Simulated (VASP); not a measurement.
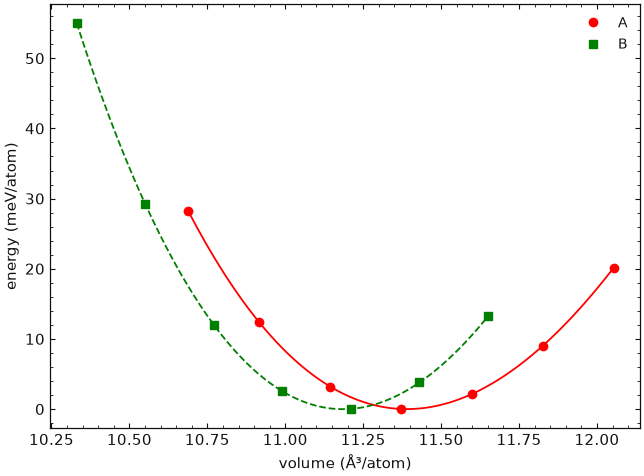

The figure compares two calculations of the energy against volume, each curve from its own zero. The first is for ZrO₂, space group Fm-3m (No. 225).

The cell holds 3 atoms.

Method: plane-wave DFT, no spin polarisation; energies at scaled volumes of the given cell, shape and fractions fixed, counted from the fit's minimum, third-order Birch-Murnaghan fit (VASP 6.6.1). Level: PBE.

```tsv
setting	value
k mesh	9×9×9
occupations	Fermi–Dirac
smearing width	0.05 eV
potentials	VASP PAW PBE potentials, recommended
wave cutoff	520 eV
```

In the second, Zr is replaced by Sn on all its sites, which gives SnO₂ in the same structure.

Which of A and B is the second calculation, and what did the change do?

A. The equilibrium volume rises from 11.19 to 11.39 Å³/atom (+1.8 %) and the bulk modulus falls from 235 to 186 GPa (−21 %).

V0 and the bulk modulus come from third-order Birch–Murnaghan fits.

Cost: 16 timed runs behind this (inputs of 3 atoms) took 16 s to 4.8 min of wall time each (median 35 s), on one MPI rank of AMD EPYC 9R45 (Zen 5) or Intel Xeon Platinum 8375C (Ice Lake). The hosts were shared with other jobs, which can slow a run.
